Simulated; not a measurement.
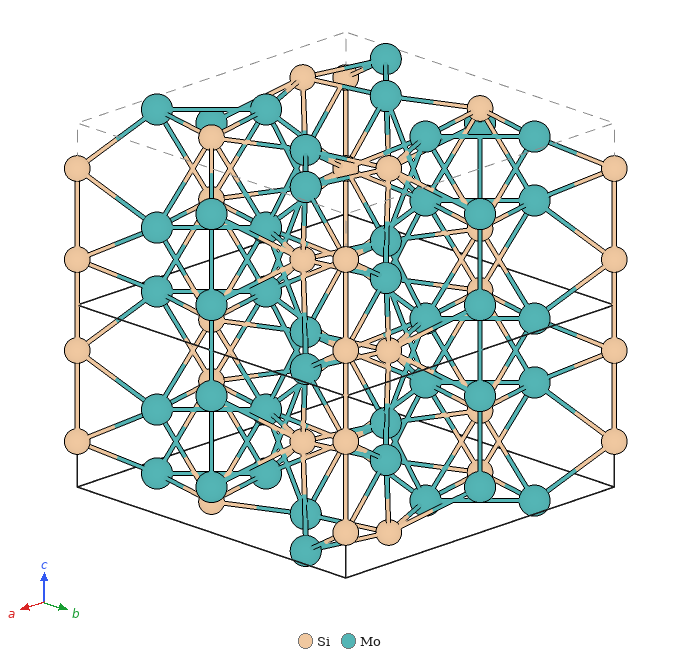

A ball-and-stick rendering, viewed along [111]. Shown are 1×1×2 repeats of the conventional unit cell, one of them outlined in solid lines.

Cell parameters: a = 9.62 Å, b = 9.62 Å, c = 4.90 Å, α = 90.00°, β = 90.00°, γ = 90.00°.

Sticks join Mo–Mo up to 2.83 Å, Mo–Si up to 3.17 Å, Si–Si up to 2.58 Å (cut-off distances).

The composition is Si₃Mo₅.

State the lattice type.

Answer. Body-centred tetragonal.

Give the coordination number of each element.

Answer. With all contacts inside bonding distance counted, the coordination numbers are Si 10 and Mo 6 to 9 (mean 8.4). Some metal-metal contacts may not be counted.

The structure comes from a structure as deposited in the Crystallography Open Database. Earlier steps of the study may have refined or changed the cell and positions. The program was used for an electronic-structure calculation on it.

Time and hardware: the r2SCAN single point behind this (16 atoms in its input) needed 24 s (wall time) on one thread of Intel Xeon Platinum 8488C (Sapphire Rapids), with a peak memory of 1.3 GiB. The host was shared, so the time is rough. The program was a development build.
